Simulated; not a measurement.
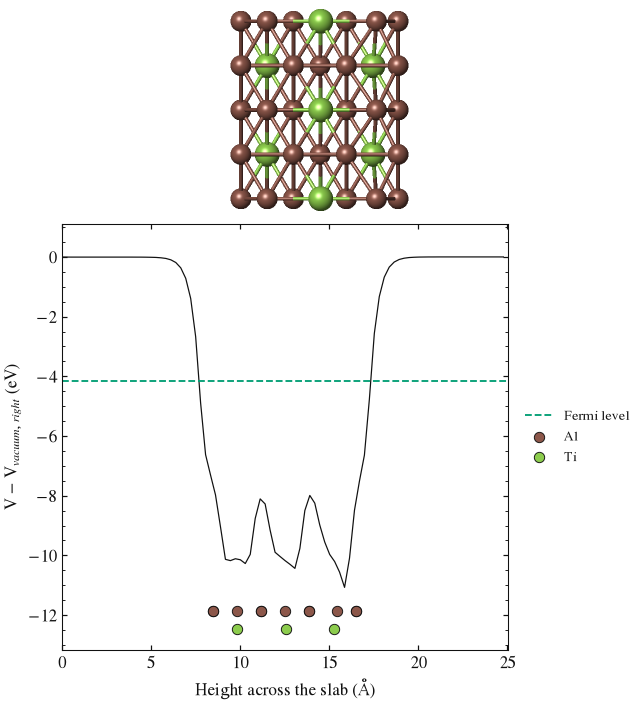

Plane-averaged electrostatic potential energy of an electron across the slab; circles at the bottom mark the heights of the atoms (positions after relaxation). The structure is drawn too.

This input was run:

```
crystal:
  lattice:
    - [5.0246414113, 0.0, 0.0]
    - [2.159053472, 4.5371256779, 0.0]
    - [0.0, 0.0, 25.0494399322]
  atoms:
    - { symbol: Al, position: [0.5, 0.0, 0.339328944] }
    - { symbol: Al, position: [0.0, 0.5, 0.339328944] }
    - { symbol: Ti, position: [0.5, 0.5, 0.3928859627] }
    - { symbol: Al, position: [0.0, 0.0, 0.3928859627] }
    - { symbol: Al, position: [0.0, 0.5, 0.4464429813] }
    - { symbol: Al, position: [0.5, 0.0, 0.4464429813] }
    - { symbol: Ti, position: [0.0, 0.0, 0.5] }
    - { symbol: Al, position: [0.5, 0.5, 0.5] }
    - { symbol: Al, position: [0.5, 0.0, 0.5535570187] }
    - { symbol: Al, position: [0.0, 0.5, 0.5535570187] }
    - { symbol: Ti, position: [0.5, 0.5, 0.6071140373] }
    - { symbol: Al, position: [0.0, 0.0, 0.6071140373] }
    - { symbol: Al, position: [0.0, 0.5, 0.660671056] }
    - { symbol: Al, position: [0.5, 0.0, 0.660671056] }
basis:
  ecutwfc: 420
kpoints:
  mp_grid: { grid: [7, 7, 1] }
hamiltonian:
  xc: pbe
  dispersion: d3bj
scf:
  occupations: { method: gaussian, width: 0.1 }
output:
  forces: true
  eigenvalues: true
  write_density: true
  write_potential: true
  elf: true
  volumetric_format: npy
relax:
  adjacent_minimum: "off"
  f_tol: 0.03
  max_steps: 70
  constraints: [{ sites: [0, 1, 2, 3, 4, 5] }]
efield:
  axis: 3
  dipole_correction: true
  ramp_width: 0.04
```

Command:
```bash
dft run input.yaml --threads 2 --pin off --max-ram 5120MiB --backend cpu --events-out ev --progress --plain --runs-dir out
```

> Read off the work function of each face.

The work function is 4.16 eV on the top face and 4.15 eV on the bottom face. The two vacuum levels nearly agree, so the slab has next to no dipole along its normal.

> How thick are slab and vacuum?

The outermost atoms are 8.0 Å apart, which leaves 17.0 Å of vacuum in a cell 25.0 Å high.

A run of the PBE+D3(BJ) relaxation behind this (14 atoms in its input) took 2.2 min (wall time) on 2 threads of Intel Xeon at 2.7 GHz, with a peak memory of 0.96 GiB. The host was shared with other jobs. The program was a development build.
